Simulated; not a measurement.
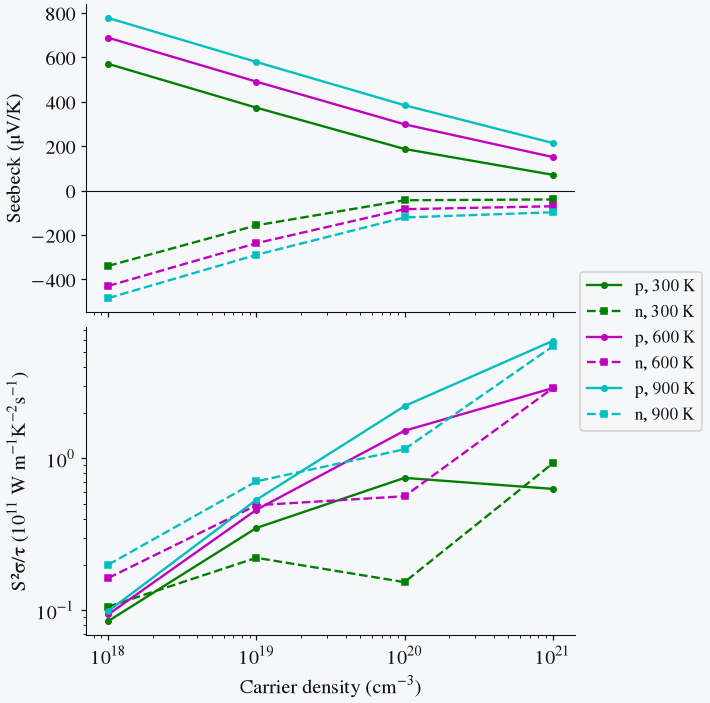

Seebeck coefficient and power factor over the relaxation time against doping (rigid bands, constant relaxation time, mean of three directions).

Structure: AlN, space group P6_3mc, 4 atoms in the cell.

DFT PBEsol, scalar-relativistic, plane waves, PAW, no spin polarisation, 12×12×6 k mesh, Gaussian smearing of 0.02 eV.

Q: What are the Seebeck coefficients at 300 K and 10¹⁹ cm⁻³, and what do they say about the bands?

A: At 300 K and 10¹⁹ cm⁻³ the Seebeck coefficient is 374 μV/K for holes and −156 μV/K for electrons; the larger size for holes shows the larger density-of-states mass of the valence band.

Q: How does the Seebeck coefficient move with doping and temperature?

A: At 300 K it goes from 571 to 72 μV/K for holes and from −339 to −40 μV/K for electrons between 10¹⁸ cm⁻³ and 10²¹ cm⁻³, so its size falls as carriers are added. At 10¹⁹ cm⁻³ the hole value goes from 374 to 580 μV/K on heating to 900 K.

The bands are interpolated from a finite k mesh, so the values are approximate.

Timing: the PBEsol single point behind this (4 atoms in its input) took 1.8 min of wall time on one thread of Intel Xeon 6975P-C (Granite Rapids), with a peak memory of 0.86 GiB. The host was shared, so the time is rough. The program was a development build.
